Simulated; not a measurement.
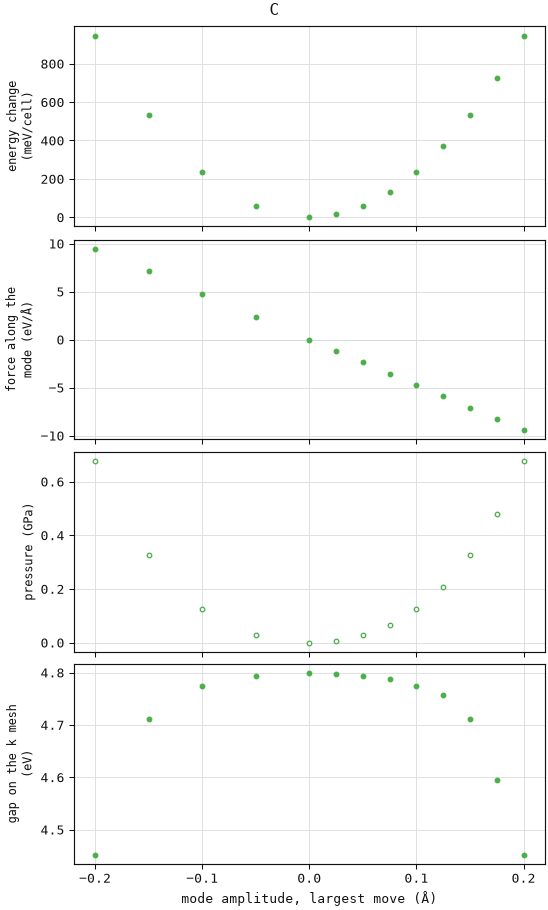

The picture above shows the energy change, force along the mode, pressure and gap on the k mesh against mode amplitude for C, space group P6_3/mmc (No. 194).

Cell as given: a = 2.510 Å, b = 2.510 Å, c = 8.280 Å, α = 90.00°, β = 90.00°, γ = 120.00°; 8 atoms.

Calculation: a normal mode of the cell frozen into a crystal at growing amplitude, by plane-wave density functional theory with PAW datasets, free energies less that of the undisturbed cell, pressure positive in compression; scalar-relativistic. Level: r2SCAN, no spin polarisation.

```tsv
setting	value
wave cutoff	500 eV
k mesh	12×12×4
occupations	Gaussian
smearing width	0.05 eV
k shift	(0, 0, 0) (mesh steps)
start	relaxed
```

The points at mode amplitude −0.15, −0.05, 0.1 and 0.2 follow from computed ones by symmetry.

Give the values behind the plot as a table.

```csv
"mode amplitude, largest move (Å)",energy change (meV/cell),force along the mode (eV/Å),pressure (GPa),gap on the k mesh (eV)
-0.200,946.3,9.5,0.677,4.452
-0.150,532.1,7.1,0.325,4.712
-0.100,236.3,4.7,0.125,4.775
-0.050,59.0,2.4,0.029,4.794
0.000,0.0,0.0,0.000,4.799
0.025,14.8,-1.2,0.007,4.798
0.050,59.0,-2.4,0.029,4.794
0.075,132.9,-3.5,0.066,4.787
0.100,236.3,-4.7,0.125,4.775
0.125,369.4,-5.9,0.208,4.757
0.150,532.1,-7.1,0.325,4.712
0.175,724.5,-8.3,0.478,4.594
0.200,946.3,-9.5,0.677,4.452
```

Run times: 8 of the runs behind this (r2SCAN single point; inputs of 8 atoms) needed 3 to 5.8 s of wall time each (median 5.7 s), on 2 threads of AMD EPYC 9R45 (Zen 5) or Arm Neoverse V2. Launch command: `dft run input.yaml --threads 2 --pin off --max-ram 5120MiB --backend cpu --events-out ev --progress --plain --runs-dir out`. The hosts were shared, so the times are rough. The program was a development build.
